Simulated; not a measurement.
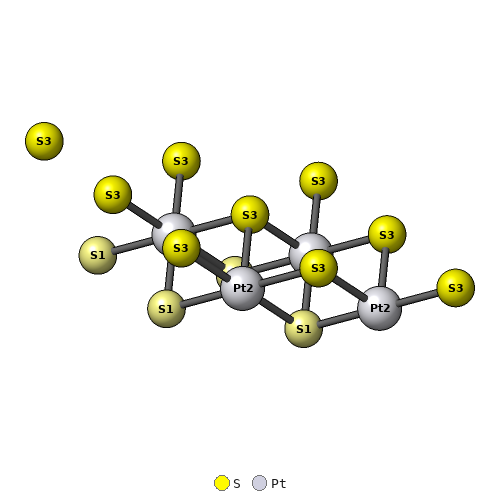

The system is N₂ on a two-dimensional sheet of PtS₂ (1T type) (3 atoms of substrate and one adsorbate in a 1 × 1 cell); the picture shows it without the atoms that are moved over the map. 
- N2 is moved over the surface cell at a fixed height above a rigid substrate; the origin of the map has the adsorbate above S3; the height is held at 2.90 Å.
- Places are given modulo a cell vector. The map is drawn in real space over the plane of the surface.
- The grid has 6 × 6 points; 10 points were computed and 26 follow by symmetry.
- Energies: meV, counted from the lowest grid point.
- With one adsorbate in each 1 × 1 cell, its nearest image is 3.5 Å away, so neighbouring adsorbates interact. At a fixed height the lowest place need not be the adsorption site.
- Computed with DFT PBE+D3(BJ), scalar-relativistic, plane waves, PAW. Settings: cutoff 420 eV, k-mesh 9×9×1, gaussian smearing 0.05 eV, no spin polarisation.

Range: position of N4 along the first surface vector from 0.000 to 0.833; position of N4 along the second surface vector from 0.000 to 0.833.

Predict the map.

The lowest grid point is at a threefold hollow over a second-layer Pt atom, (4/6, 2/6) of the cell vectors. A higher local minimum lies near a threefold hollow over a third-layer S atom, (2/6, 4/6) of the cell vectors (4.2 meV above the lowest at that grid point). The highest grid point, the top site over a surface S atom, (0/6, 0/6) of the cell vectors, lies 177 meV above the lowest. On the interpolated surface the easiest way out of the lowest well to the well at a threefold hollow over a third-layer S atom, (2/6, 4/6) of the cell vectors passes a barrier of about 15 meV.

| second ↓, first → | 0/6 | 1/6 | 2/6 | 3/6 | 4/6 | 5/6 |
| --- | --- | --- | --- | --- | --- | --- |
| 5/6 | 130 | 69 | 18 | 18 | 69 | 130 |
| 4/6 | 49 | 18 | 4 | 18 | 49 | 68 |
| 3/6 | 15 | 18 | 18 | 15 | 15 | 15 |
| 2/6 | 49 | 69 | 49 | 15 | 0 | 15 |
| 1/6 | 130 | 130 | 68 | 15 | 15 | 68 |
| 0/6 | 177 | 130 | 49 | 15 | 49 | 130 |

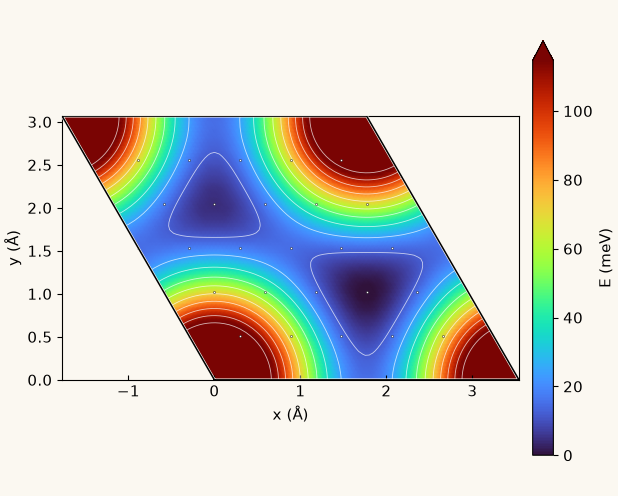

Drawn: a smooth colour map with a few white contour lines, dots at the grid points, the outline of one cell of the plane, one colour for all values above the top of the scale. Between grid points the surface is interpolated.

Each point was launched as `dft run input.yaml --threads 1 --pin off --max-ram 3072MiB --backend cpu --events-out ev --progress --plain --runs-dir out`. The whole map (10 points run) took 3.2 min on 1 thread of Arm Neoverse V2, with other jobs on the host.

PAW datasets: the set soft_1.
